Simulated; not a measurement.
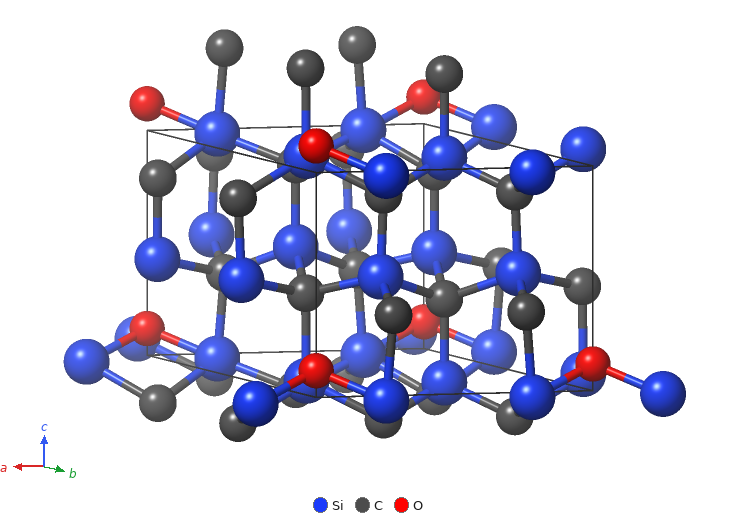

The image is a ball-and-stick drawing of a crystal, viewed from a general direction. The wireframe shows the conventional unit cell. Neighbours across the faces are drawn wherever a bond reaches them.

Formula: Si8C8O. Space group: P3m1 (No. 156). Lattice: primitive hexagonal. Cell content 8 Si, 8 C, 1 O; Z = 1. Each C has four Si in a distorted tetrahedral arrangement. Around each O lie three Si in a trigonal pyramidal arrangement. The sticks give these coordination numbers: Si 4 to 5 (mean 4.4). The bonds build a three-dimensional framework.

Origin of the cell: a structure listed in the Materials Project, repeated into a supercell with a point defect put in. The atoms were relaxed in a fixed cell with the program, DFT PBE, scalar-relativistic, plane waves, PAW.

Timing: the PBE relaxation behind this (17 atoms in its input) took 12 s of wall time on 4 threads of Arm Neoverse V1, with a peak memory of 0.53 GiB. The host was shared with other jobs. The program was a development build.
